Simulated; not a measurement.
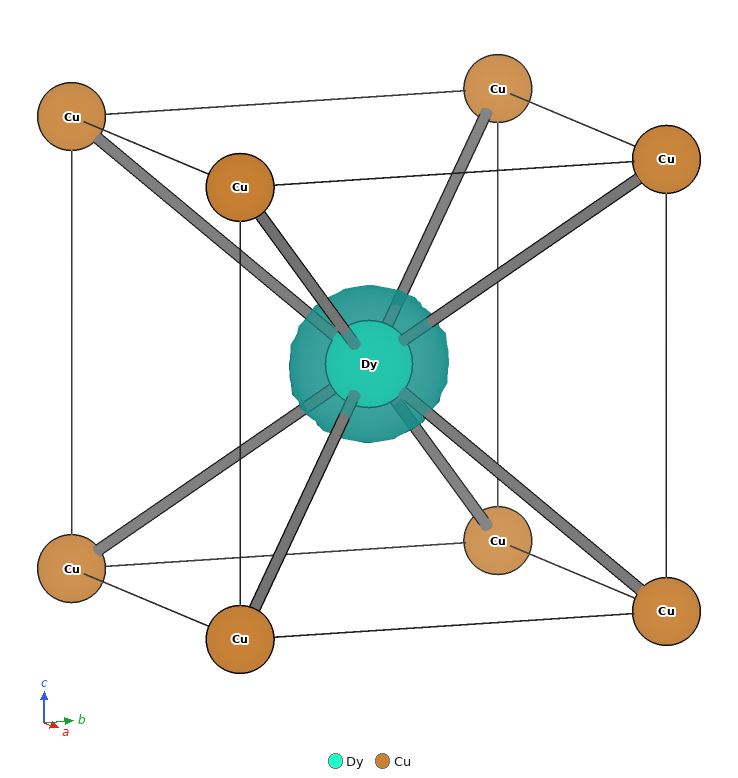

*DyCu. Isosurface of the magnetisation density (up minus down) at +1.5 e/Å³ (teal), seen slightly off an axis. Sticks mark near contacts.*

Space group Pm-3m; computed pressure about 5 GPa in this cell; the SCF solution may not be the lowest one; no Hubbard U on the f states and no spin–orbit coupling; spin-polarised.

The calculation used Kohn-Sham DFT of a periodic cell, PBEsol, built-in PAW.

In a PAW calculation such maps are meaningful between the atoms, not at the nuclei.

```cif
data_structure
_symmetry_space_group_name_H-M 'P 1'
_symmetry_Int_Tables_number 1
_cell_length_a 3.3523
_cell_length_b 3.3523
_cell_length_c 3.3523
_cell_angle_alpha 90.000
_cell_angle_beta 90.000
_cell_angle_gamma 90.000
_cell_volume 37.67
loop_
_atom_site_label
_atom_site_type_symbol
_atom_site_fract_x
_atom_site_fract_y
_atom_site_fract_z
_atom_site_occupancy
Dy1 Dy 0.50000 0.50000 0.50000 1
Cu1 Cu 0.00000 0.00000 0.00000 1
```

> Describe the spin distribution.

The largest spin moments sit on Dy: +4.7 μB in one cell of 2 atoms: parallel main moments, as the calculation's own cell holds one site of this kind. The cell of the calculation (2 atoms) carries 4.8 μB of net spin moment.

The PBEsol cell relaxation behind this (2 atoms in its input) took 22 s of wall time on 2 threads of Arm Neoverse V1, with a peak memory of 0.38 GiB. Launch command: `dft run input.yaml --threads 2 --pin off --max-ram 5632MiB --backend cpu --events-out ev --progress --plain --runs-dir out`. The host was shared, so the time is rough. The program was a development build.
